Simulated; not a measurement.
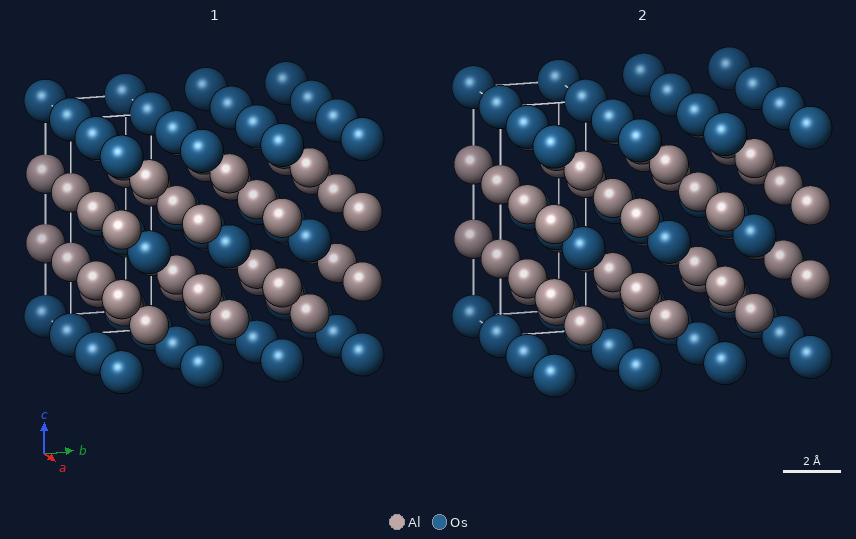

Two geometries of solid Al₂Os (set up in I4/mmm) (coarse preliminary run), drawn at one scale. One is the start of a relaxation, the other its converged end. A spheres-only model of the conventional cell (2 times the calculation's cell), repeated 3 × 3 × 1 with one cell outlined, seen slightly off an axis. Lengths and directions refer to the drawn axes.

These are results of DFT PBE, scalar-relativistic, plane waves, PAW, not measurements. Settings: plane-wave cutoff 420 eV; k-point mesh 4 × 4 × 4; occupations gaussian; smearing width 0.1 eV; no spin polarisation; cell relaxed at fixed shape; force threshold 0.02 eV/Å; at most 30 steps.

Which geometry has the lower energy?

Answer. Structure 2 is the relaxed one. Case: input drawn at random. The largest moves relative to the cell, 0.006 Å, are those of Al atoms. Os stays in place. Cell: a = b 2.990 → 3.179 Å (+6.3 %), c 7.868 → 8.364 Å (+6.3 %). Volume +20.1 %. Among the contacts that change: Al–Al 2.539 → 2.710 Å, Al–Os 2.665 → 2.827 Å, Al–Os 2.466 → 2.625 Å, Al–Al 2.533 → 2.687 Å. The space group stays I4/mmm (No. 139). After 5 accepted moves (7 points after the start) the energy has fallen by 333 meV per atom. Largest force component: 0.94 eV/Å at the start, 0.00021 eV/Å at the end. The pressure goes from 52.90 to 0.01 GPa. At 2 points the geometry stayed and the basis and grid were re-selected for the new cell (energy shift of 2.5 meV per atom at most each time).

Cost: the PBE cell relaxation behind this (3 atoms in its input) needed 13 s of wall time on one thread (processor not recorded). Command: `dft run input.yaml --threads 1 --pin off --max-ram 1331MiB --backend cpu --events-out ev --progress --plain --runs-dir out`. The program was a development build.
